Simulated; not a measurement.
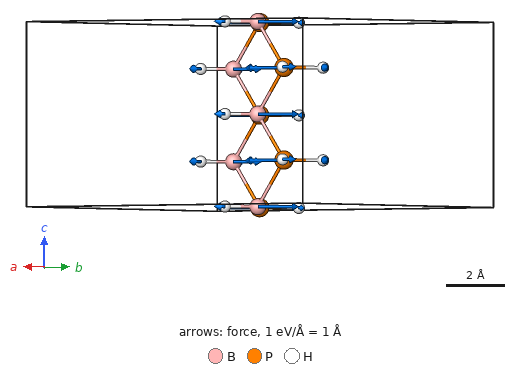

Starting geometry of a wire of composition BPH$_{3}$ with the computed forces as blue arrows. Style: ball-and-stick. Shown: the 2 repeat of the cell, with the vacuum cut short, from a free direction.

Case: wire along [1 1 0], 4 atoms a period, capped with H.

These are results of DFT PBEsol, scalar-relativistic, plane waves, PAW, not measurements.

The input:
```yaml
crystal:
  lattice:
    - [12.9, 0.0, 0.0]
    - [0.0, 14.2, 0.0]
    - [0.0, 0.0, 3.196244792]
  atoms:
    - { symbol: B, position: [0.5619427285, 0.5351145289, 0.0] }
    - { symbol: P, position: [0.5619427285, 0.6146950348, 0.5] }
    - { symbol: B, position: [0.4380572715, 0.3759535172, 0.5] }
    - { symbol: P, position: [0.4380572715, 0.4555340231, 0.0] }
    - { symbol: H, position: [0.6372629558, 0.48673095, 0.0] }
    - { symbol: H, position: [0.4720648103, 0.6724300617, 0.5] }
    - { symbol: H, position: [0.6518206467, 0.6724300617, 0.5] }
    - { symbol: H, position: [0.5133774987, 0.3275699383, 0.5] }
    - { symbol: H, position: [0.3627370442, 0.3275699383, 0.5] }
    - { symbol: H, position: [0.3481793533, 0.51326905, 0.0] }
basis:
  ecutwfc: 420
kpoints:
  mp_grid: { grid: [1, 1, 10] }
hamiltonian:
  xc: pbesol
scf:
  occupations: { method: gaussian, width: 0.05 }
output:
  forces: true
  stress: true
  eigenvalues: true
  populations: true
  write_density: true
  write_potential: true
  elf: true
  volumetric_format: npy
relax:
  adjacent_minimum: "off"
  f_tol: 0.02
  max_steps: 45
  cell: { fix: [a, b, alpha, beta, gamma], stress_tol: 0.03 }
```

Launched with:
```bash
dft run input.yaml --threads 4 --pin off --max-ram 11264MiB --backend cpu --events-out ev --progress --plain --runs-dir out
```

### Is this structure relaxed? If not, where do the atoms go?

It isn't relaxed: the largest force vector, on P2, is 1.58 eV/Å. The final displacements follow the starting forces only in part (cosine between the two patterns 0.58). The largest move relative to the structure's centre is that of H7, 0.11 Å. By element the largest moves are H 0.11 Å, P 0.09 Å, B 0.03 Å. Along the periodic axis the drawn cell goes c 6.392 → 6.447 Å (+0.9 %). Among the contacts that change: B1–P2 1.957 → 1.923 Å, B3–P4 1.957 → 1.929 Å, B3–H8 1.190 → 1.216 Å, B1–H5 1.190 → 1.214 Å. Among the angles between lasting bonds that change: H6–P2–H7 109.5° → 98.9°, B1–P4–H10 109.5° → 103.1°, P2–B1–P2 109.5° → 113.9°. The energy falls by 0.187 eV per cell of the calculation in 4 accepted moves (5 points after the start). The largest force component goes from 1.6 to 0.0061 eV/Å. At 1 point the geometry stayed and the basis and grid were re-selected for the new cell (energy shift of 0.9 meV per cell of the calculation at most each time).

A run of the PBEsol cell relaxation behind this (10 atoms in its input) took 16 s of wall time on 4 threads of Arm Neoverse V2, with a peak memory of 0.78 GiB. The host was shared with other jobs. The program was a development build.
